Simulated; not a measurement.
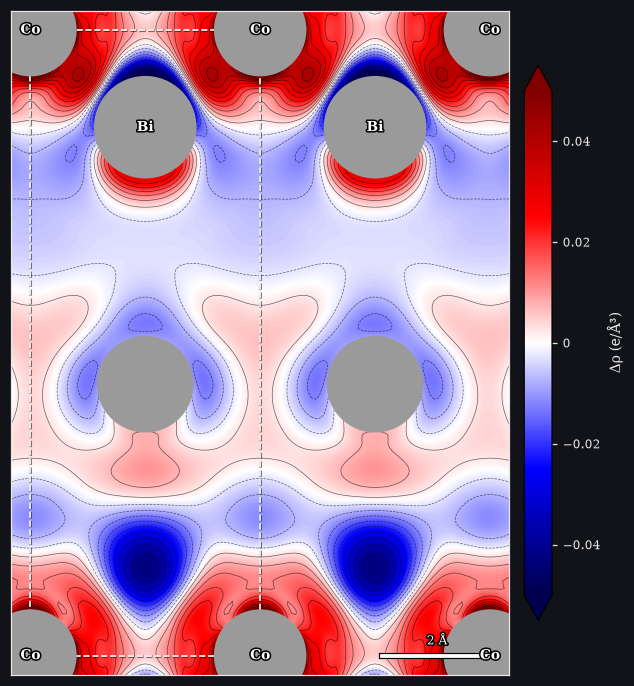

The picture shows: CoBi3. Bonding charge density, ρ(crystal) − Σ ρ(neutral atoms): a map on the (100) plane of the conventional cell, with grey discs over the atomic cores. Cores are masked to 0.8 Å (Co) and 0.9 Å (Bi).

Space group Pnma; computed without spin polarisation. The cell comes from a database of computed structures, not from a measurement.

Computed with DFT PBE, scalar-relativistic, plane waves, PAW.

Core electrons are frozen (PAW), so the fields are smoothed inside the atomic spheres.

Question: Where does charge go when the atoms form this crystal?

Answer: Co–Co (2.67 Å): Δρ is +0.03 e/Å³ at the midpoint (this contact isn't in the plane drawn). Bi–Co (2.71 Å): Δρ is +0.03 e/Å³ at the midpoint. Bi–Bi (3.33 Å): Δρ is −0.008 e/Å³ at the midpoint (this contact isn't in the plane drawn). Over the whole cell, outside the masked cores, the largest gain lies at the edge of the masked core of Co, and the largest loss lies at the edge of the masked core of Bi. In all about 0.15 e an atom is rearranged against the free atoms. Bader charges: Co −0.29 and Bi +0.01 to +0.15 e. Among metals such charges hang on how the charge between the atoms is shared out.

Question: Does the calculation give a gap?

Answer: It is metallic at this level of theory.

Cost of the run: 2.7 min on 4 threads of Arm Neoverse N1 (shared host), peak memory 2.8 GiB.
